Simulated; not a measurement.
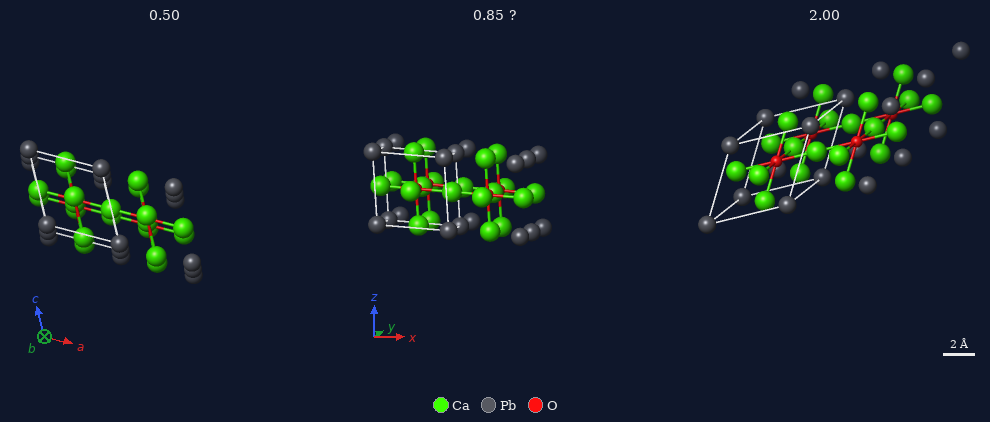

Energy scan for crystalline Ca₃PbO (Pm-3m), in which the ratio of the cell's length along [111] to its lengths across, counted as 1 for the reference, is changed at fixed volume (a trigonal path), with the atoms kept at their fractional coordinates. x, y and z are the Cartesian axes of the input. A ball-and-stick model of the cell of the calculation, repeated 2 × 2 × 1 with one cell outlined, seen slightly off an axis.

Computed with DFT PBEsol, scalar-relativistic, plane waves, PAW. (plane-wave cutoff 420 eV; k-point mesh 12 × 12 × 12; occupations gaussian; smearing width 0.15 eV; no spin polarisation). Energies (free energies at the smearing named) are counted from the cell as listed in its source, which wasn't relaxed.

| axial ratio over its reference value | energy change (meV/atom) |
| --- | --- |
| 0.50 | 1059 |
| 0.60 | 848 |
| 0.71 | 484 |
| 0.85 | ? |
| 0.93 | 25 |
| 1.00 | 0 |
| 1.08 | 28 |
| 1.20 | 156 |
| 1.41 | 543 |
| 1.70 | 1277 |
| 2.00 | 2153 |

**Fill in the missing row.**

A straight line between the two neighbours gives 192 meV/atom. A cubic through the four nearest rows (0.60, 0.71, 0.93, 1.00) gives, with Lagrange weights, (−0.1157)(848) + (0.4275)(484) + (1.0331)(25) + (−0.3448)(0) = 135 meV/atom. The calculation gives 121 meV/atom, so the cubic is 14 meV/atom too high and the straight line 71 meV/atom too high, as the curve bends upwards here.

The whole profile:

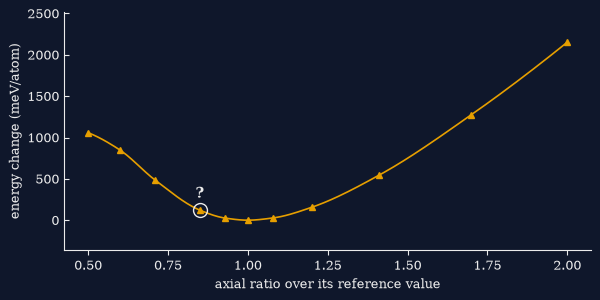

Timing: 11 of the runs behind this (PBEsol single point; inputs of 5 atoms) took 14 to 37 s of wall time each (median 31 s), on one thread of Arm Neoverse V2. Launch command: `dft run input.yaml --threads 1 --pin off --max-ram 2560MiB --backend cpu --events-out ev --progress --plain --runs-dir out`. The hosts were shared with other jobs. The program was a development build.
